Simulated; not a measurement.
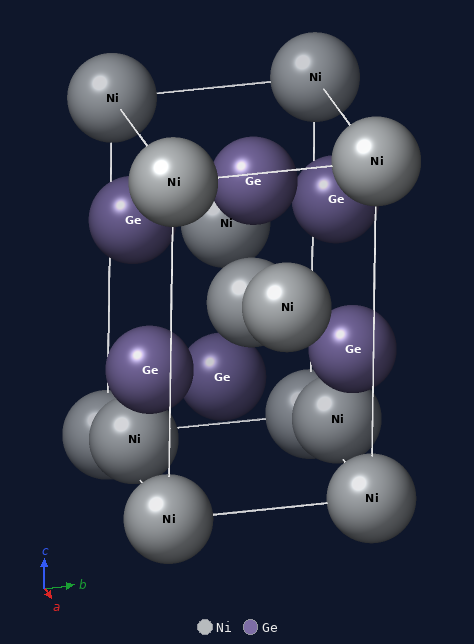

The crystal in a spheres-only representation, seen slightly off an axis. The edges of the unit cell are marked.

NiGe, a = 5.11 Å, b = 3.32 Å, c = 5.76 Å, α = 86.92°, β = 85.93°, γ = 89.35°.

The calculation used an electronic-structure code, DFT PBEsol, scalar-relativistic, plane waves, PAW, with a basis cut at 420 eV, an 8×12×8 sampling of the Brillouin zone, Gaussian smearing of 0.15 eV, no spin polarisation (a spin-restricted run, not always the ground state).

> What is the band gap, if any?

No gap: in this calculation bands cross the Fermi level.

> Which way would the volume go on relaxing?

The computed pressure is 30.4 GPa (compressed: it would expand). The stress isn't hydrostatic: its largest component is 36.6 GPa in size.

It goes back to a structure as deposited in the Crystallography Open Database. The cell was then strained or its atoms displaced on purpose. A calculation with the program used it as input.

At this level of theory the run's own cell isn't at rest (compressed, at 30 GPa and forces up to 10.1 eV/Å), so its distances can differ from those at equilibrium, the more so the softer the solid.

Timing: the PBEsol single point behind this (8 atoms in its input) took 47 s on 2 threads of AMD EPYC 9R45 (Zen 5), with a peak memory of 2 GiB. Command: `dft run input.yaml --threads 2 --pin off --max-ram 5120MiB --backend cpu --events-out ev --progress --plain --runs-dir out`. The host was shared, so the time is rough. The program was a development build.
